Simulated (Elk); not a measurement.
# A series of single points on ZnO

System: ZnO (P6₃mc, 4 atoms in the cell).
Method: Kohn-Sham DFT of a periodic cell, PBEsol, APW+lo converged, no spin polarisation (Elk 11.2.3 (patched build)).

The 7 runs differ only in the geometry, by an even scaling of the cell at fixed fractional positions. The structure derives from an entry of the Crystallography Open Database.

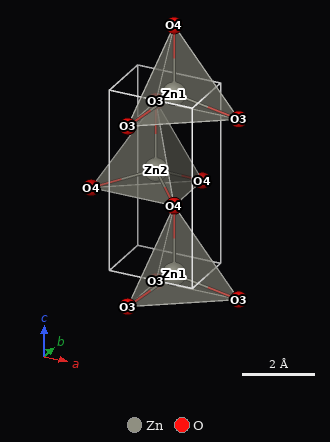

Figure 1. The structure of run 4 (polyhedral view of the cell of the calculation, seen slightly off an axis; polyhedra are completed across the faces of the cell; atoms are numbered from 1 in the order of the input). An atom can appear more than once, as a periodic image.

**The input (elk.in) of run 4**
```
tasks
  0

xctype
  22

rgkmax
  10.0

gmaxvr
  20.0

lmaxapw
  10

lmaxo
  10

nrmtscf
  1.5

nxlo
  2

lorbcnd
  .true.

nempty
  8

epspot
  1e-06

epsengy
  1e-05

maxscl
  120

stype
  3

swidth
  0.001837466

tforce
  .true.

sppath
  './'

avec
  6.14030221456 0.00000000000 0.00000000000
  -3.07015110728 5.31765770468 0.00000000000
  0.00000000000 0.00000000000 9.83736429450

atoms
  2
  'Zn.in'
  2
  0.6666666667 0.3333333333 0.0000000000   0.000 0.000 0.000
  0.3333333333 0.6666666667 0.5000000000   0.000 0.000 0.000
  'O.in'
  2
  0.3333333333 0.6666666667 0.8790100000   0.000 0.000 0.000
  0.6666666667 0.3333333333 0.3790100000   0.000 0.000 0.000

ngridk
  9 9 5
```

**Species file Zn.in of run 4**
```
 'Zn'                                       : spsymb
 'zinc'                                     : spname
  -30.0000                                  : spzn
   119233.3130                              : spmass
  0.365148E-06    1.9900    37.9880    500    : rminsp, rmt, rmaxsp, nrmt
  10                                        : nstsp
   1   0   1   2.00000  T                   : nsp, lsp, ksp, occsp, spcore
   2   0   1   2.00000  T
   2   1   1   2.00000  T
   2   1   2   4.00000  T
   3   0   1   2.00000  T
   3   1   1   2.00000  F
   3   1   2   4.00000  F
   3   2   2   4.00000  F
   3   2   3   6.00000  F
   4   0   1   2.00000  F
   1                                        : apword
    0.1500   0  F                           : apwe0, apwdm, apwve
   0                                        : nlx
   5                                        : nlorb
   0   2                                    : lorbl, lorbord
    0.1500   0  F                           : lorbe0, lorbdm, lorbve
    0.1500   1  F
   1   2                                    : lorbl, lorbord
    0.1500   0  F                           : lorbe0, lorbdm, lorbve
    0.1500   1  F
   2   2                                    : lorbl, lorbord
    0.1500   0  F                           : lorbe0, lorbdm, lorbve
    0.1500   1  F
   1   2                                    : lorbl, lorbord
    0.1500   0  F                           : lorbe0, lorbdm, lorbve
   -3.0221   0  T
   2   2                                    : lorbl, lorbord
    0.1500   0  F                           : lorbe0, lorbdm, lorbve
   -0.3778   0  T
```

**Species file O.in of run 4**
```
 'O'                                        : spsymb
 'oxygen'                                   : spname
  -8.00000                                  : spzn
   29165.12205                              : spmass
  0.707107E-06    1.4900    30.4661    300    : rminsp, rmt, rmaxsp, nrmt
   4                                        : nstsp
   1   0   1   2.00000  T                   : nsp, lsp, ksp, occsp, spcore
   2   0   1   2.00000  F
   2   1   1   2.00000  F
   2   1   2   2.00000  F
   1                                        : apword
    0.1500   0  F                           : apwe0, apwdm, apwve
   0                                        : nlx
   3                                        : nlorb
   0   2                                    : lorbl, lorbord
    0.1500   0  F                           : lorbe0, lorbdm, lorbve
    0.1500   1  F
   1   2                                    : lorbl, lorbord
    0.1500   0  F                           : lorbe0, lorbdm, lorbve
    0.1500   1  F
   0   2                                    : lorbl, lorbord
    0.1500   0  F                           : lorbe0, lorbdm, lorbve
   -0.8727   0  T
```

Command:
```bash
OMP_NUM_THREADS=8 elk
```

Run 2 differs from it as follows:
```diff
-  6.14030221456 0.00000000000 0.00000000000
-  -3.07015110728 5.31765770468 0.00000000000
-  0.00000000000 0.00000000000 9.83736429450
+  6.05731498458 0.00000000000 0.00000000000
+  -3.02865749238 5.24578865530 0.00000000000
+  0.00000000000 0.00000000000 9.70441064107
```

**Results, with one run withheld**

| run | volume per atom (Å³) | free energy per atom, from the lowest run given (meV) | gap on the mesh (eV) |
| --- | --- | --- | --- |
| 1 | 11.186 | 14.09 | 0.80 |
| 2 | 11.424 | ? | ? |
| 3 | 11.662 | 0.00 | 0.74 |
| 4 | 11.900 | 0.13 | 0.72 |
| 5 | 12.138 | 4.37 | 0.69 |
| 6 | 12.376 | 12.30 | 0.66 |
| 7 | 12.614 | 23.54 | 0.63 |

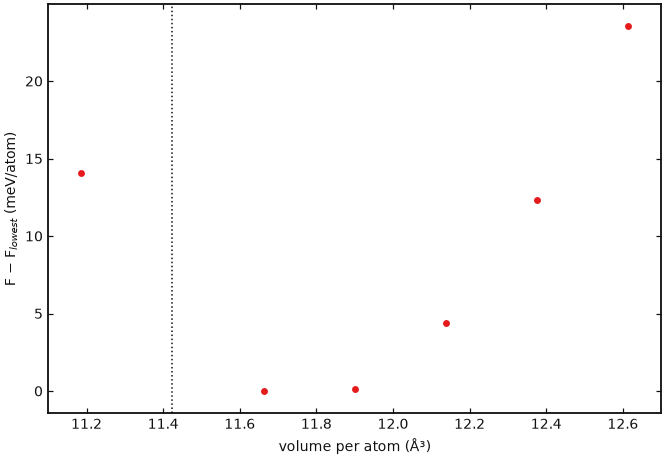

Figure 2. Free energy per atom of the runs given; the dotted line marks run 2.

What should run 2 give?

A cubic polynomial in V^(−2/3) (the Birch–Murnaghan form), fitted to the 6 runs given, misses them by under 0.01 meV per atom. With x = V^(−2/3) − 0.19117 Å⁻², it reads F = 0.87943 − 1320.1 x + 3.1934e+05 x² + 3.8356e+05 x³ (meV per atom). At run 2 it gives 4.48 meV per atom, and the run itself gives 4.47. The fit has its minimum at 11.773 Å³ per atom, where V d²F/dV² gives 145 GPa. Cell shape and fractional positions are held, so this is the stiffness under even scaling; the relaxed bulk modulus wasn't computed. The gap on the mesh goes, without turning, from 0.80 eV in run 1 to 0.63 eV in run 7; run 2 has 0.77 eV. These are gaps of this functional on this mesh, which can miss the band edges; they aren't the measured gap.

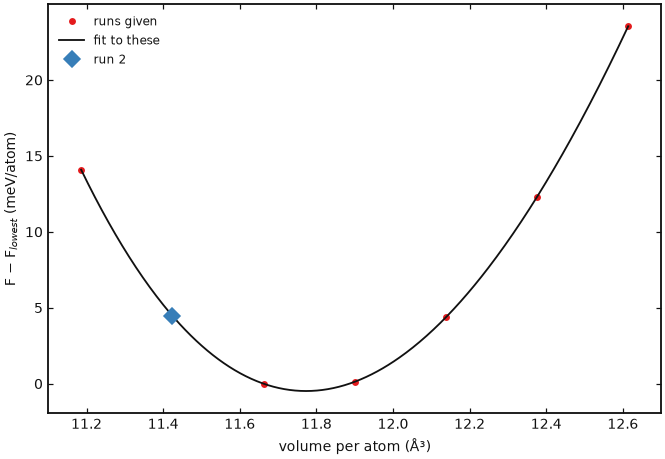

Figure 3. The fit and the withheld run.

**End of the output (run 2)**
```
[...]
 total charge                :    76.00000000
 error                       :   0.1862211273E-02

┌──────────────────────────────┐
│ Self-consistent loop stopped │
└──────────────────────────────┘

Warning : core states of species 1 leak from the muffin-tin :   0.9402605386E-03

Wrote STATE.OUT

Warning : forces can be off the total's slope at a low rgkmax or by a GGA

Forces :
 species :    1 (Zn)
  atom :    1
   Hellmann-Feynman          :     0.00000000   -0.00000000    0.04040045
   IBS                       :    -0.00000000    0.00000000   -0.04194677
   total force               :    -0.00000000   -0.00000000   -0.00154632
   total magnitude           :     0.00154632
  atom :    2
   Hellmann-Feynman          :     0.00000000    0.00000000    0.04040045
   IBS                       :     0.00000000   -0.00000000   -0.04194677
   total force               :     0.00000000   -0.00000000   -0.00154632
   total magnitude           :     0.00154632
 species :    2 (O)
  atom :    1
   Hellmann-Feynman          :     0.00000000   -0.00000000    0.00394103
   IBS                       :    -0.00000000    0.00000000   -0.00239471
   total force               :    -0.00000000   -0.00000000    0.00154632
   total magnitude           :     0.00154632
  atom :    2
   Hellmann-Feynman          :     0.00000000    0.00000000    0.00394103
   IBS                       :     0.00000000   -0.00000000   -0.00239471
   total force               :     0.00000000    0.00000000    0.00154632
   total magnitude           :     0.00154632
```

Warnings of the run: core states of species 1 leak from the muffin-tin; forces can be off the total's slope: 2 to 8 per cent in diamond at rgkmax 7 and under, 4e-4 Ha/bohr in iron by PBE: check them with a larger rgkmax.

Timing: 7 timed runs behind this (PBEsol equation of state; inputs of 4 atoms) took 3.8 to 5.9 min of wall time each (median 4.5 min), on 8 threads of AMD EPYC 9R45 (Zen 5). The hosts were shared, so the times are rough.
